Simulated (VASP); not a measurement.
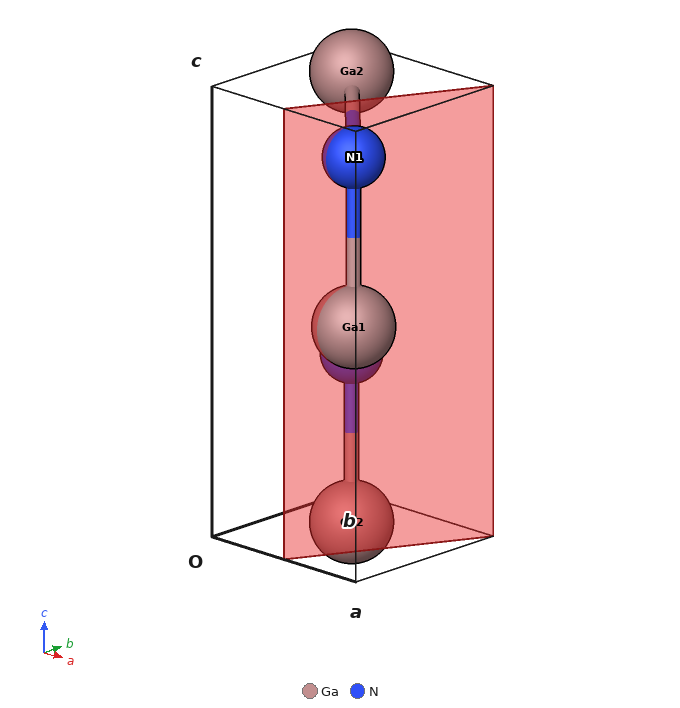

For GaN, the geometry relaxed with VASP Kohn-Sham DFT of a periodic cell, PBEsol, VASP PAW PBE potentials, recommended in VASP 6.6.1: the shaded plane is a symmetry element of the crystal. Symmetry computed with spglib at a tolerance of 0.002 Å; standard conventional cell.

a = 3.180 Å, b = 3.180 Å, c = 5.183 Å, α = 90.00°, β = 90.00°, γ = 120.00°.

```json
{"atom": "Ga1", "x": "0.6667", "y": "0.3333", "z": "0.4993"}
{"atom": "Ga2", "x": "0.3333", "y": "0.6667", "z": "0.9993"}
{"atom": "N1", "x": "0.6667", "y": "0.3333", "z": "0.8757"}
{"atom": "N2", "x": "0.3333", "y": "0.6667", "z": "0.3757"}
```

**Is it a mirror or a glide plane, and what is the operation?**

It is a mirror plane, parallel to (2 −1 0), through (0.700, 0.400, 1/2): x, y, z → −x+y+1, y, z.

**Onto which atom does it carry each atom (up to whole multiples of a, b and c)?**

Ga1 → Ga1, Ga2 → Ga2, N1 → N1, N2 → N2.

**What is the crystal's space group?**

No. 186, P6₃mc.

Cost: the PBEsol cell relaxation behind this (4 atoms in its input) took 1.9 min (wall time) on one MPI rank of AMD EPYC 9R45 (Zen 5). Command: `mpirun -np 1 vasp_std > vasp.out`. The host was shared with other jobs, which can slow a run.
